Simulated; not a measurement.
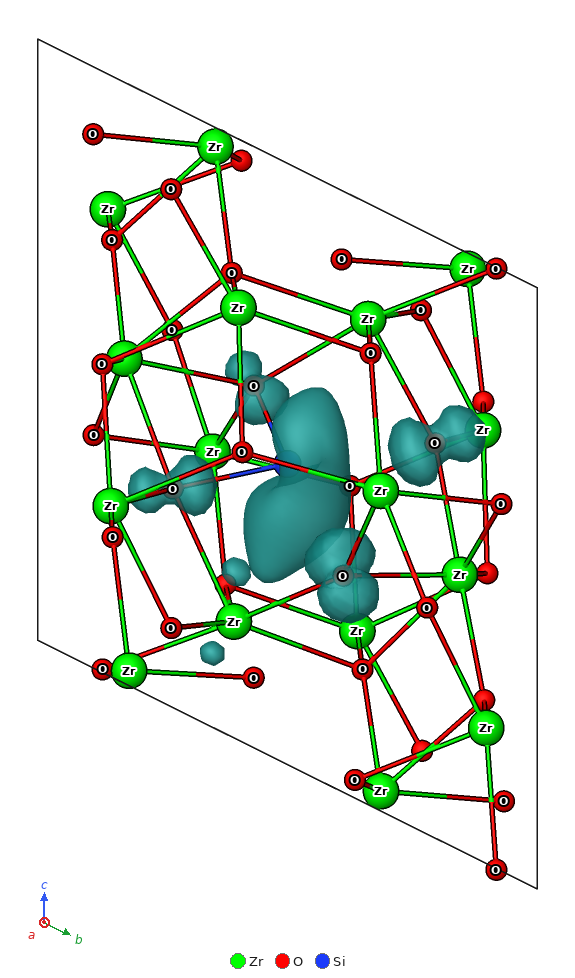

Figure 1: Interstitial Si in ZrO2 (48-site supercell, relaxed). Density of the Kohn–Sham states between −1.44 and −1.27 eV from the Fermi level (set midway between the highest filled and lowest empty level), scaled to one electron: teal surface at 0.04 1/Å³, in the supercell (defect at the centre) seen along the a axis.

Host space group P2_1/c; k mesh 2×2×2, Gaussian smearing of 0.05 eV; spin-polarised. Periodic copies of the defect are only 8.6 Å apart, so its states may overlap. The defect started at one place with small seeded moments; other sites and spin states weren't tried.

Level of theory: DFT PBE, scalar-relativistic, plane waves, PAW.

In a PAW calculation such maps are meaningful between the atoms, not at the nuclei.

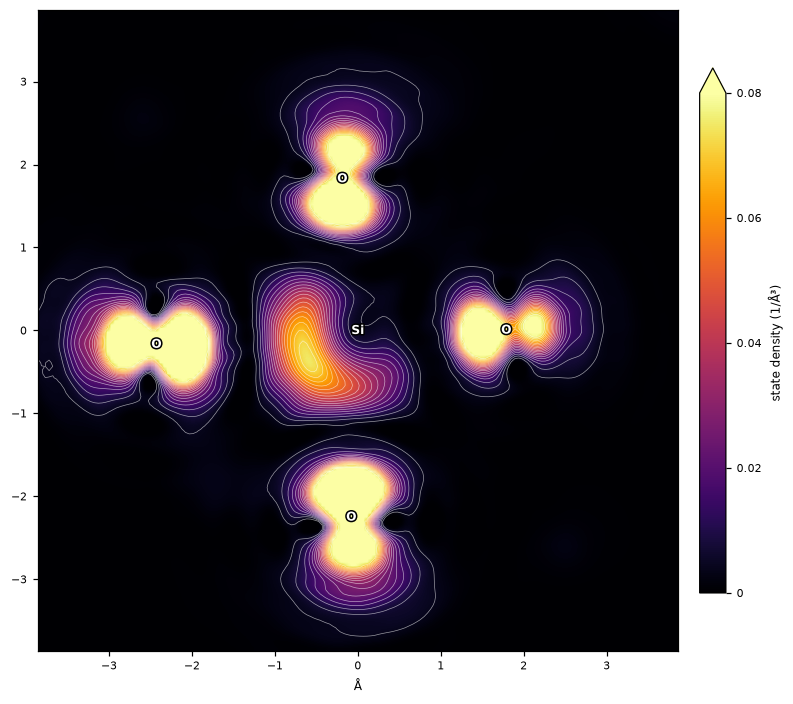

The same field as a map on a plane through the defect site (centre) and two of its neighbours; periodic copies of the defect may show near the edges.

**Is this a localised defect state, and where does it sit?**

The summed density of these states is localised: about 80 % of it stands above the even share that like atoms far from the site hold, and about 75 % lies on the seven atoms within 2.5 Å of the site, out of 49. The largest shares are on the Si atom at the site (30 %), one O atom 2.4 Å from the site (15 %), one O atom 2.3 Å from the site (15 %) and one O atom 1.8 Å from the site (10 %).
- Shares are sums over atomic cells sized by the Bader volumes.
- Projected on a minimal set of atomic orbitals, a measure other than the cells, its character is O 2p (45 %), Si 3s (25 %) and Zr 4d (20 %).
- The window holds 2 spin-orbitals, filled.
- The perfect supercell's gap on this k mesh is 3.7 eV (semilocal functionals narrow gaps, and a coarse mesh can miss the band edges).

Run times: 6.5 min (state densities), 17 s (perfect supercell) and 5.6 min (neutral defect), on 4 threads of Intel(R) Xeon(R) Platinum 8259CL CPU @ 2.50GHz (Skylake/Cascade Lake), with other jobs on the host.
